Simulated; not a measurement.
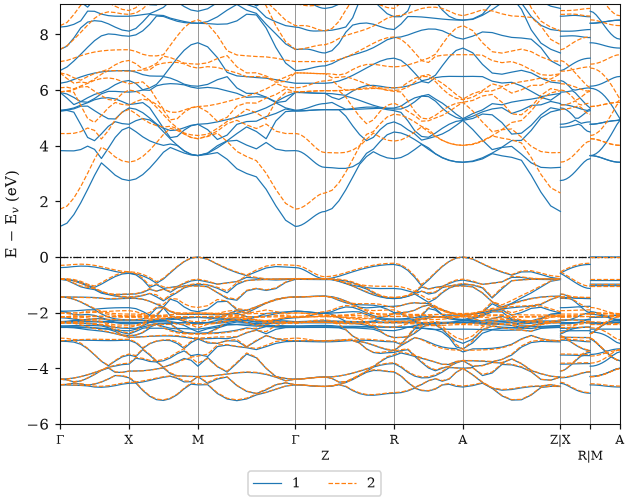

Band structures of LuBi2O4Cl, space group P4/mmm (No. 123), 8 atoms in the cell (a = 3.823 Å, c = 8.856 Å (tetragonal axes)), by two methods on the same cell. Each is counted from its own valence-band top.

### Which curve is which? The methods: LDA, r2SCAN.

1 is LDA; 2 is r2SCAN. LDA gives a gap of 1.10 eV along the path and r2SCAN gives a gap of 1.72 eV along the path.

Settings. LDA: built-in PAW, no spin polarisation, no spin-orbit coupling, 7×7×3 k mesh, 420 eV cutoff, Fermi-Dirac smearing of 0.05 eV. r2SCAN: built-in PAW, no spin polarisation, no spin-orbit coupling, 7×7×3 k mesh, 500 eV cutoff, Fermi-Dirac smearing of 0.05 eV.

The cell is at 0 GPa in r2SCAN and −5 GPa in LDA. Spin-orbit coupling is left out, which matters for Bi and Lu. The PAW data sets were made with another functional. Semilocal functionals put the filled 4f levels of Lu too high.

Wall time of the runs with 8 atoms in the input: LDA band structure, 21 s; r2SCAN band structure, 26 s. They ran on 4 threads of Intel Xeon at 2.5 GHz (Skylake/Cascade Lake). The times give a sense of scale, and aren't a controlled comparison. The hosts were shared, and the program was a development build.
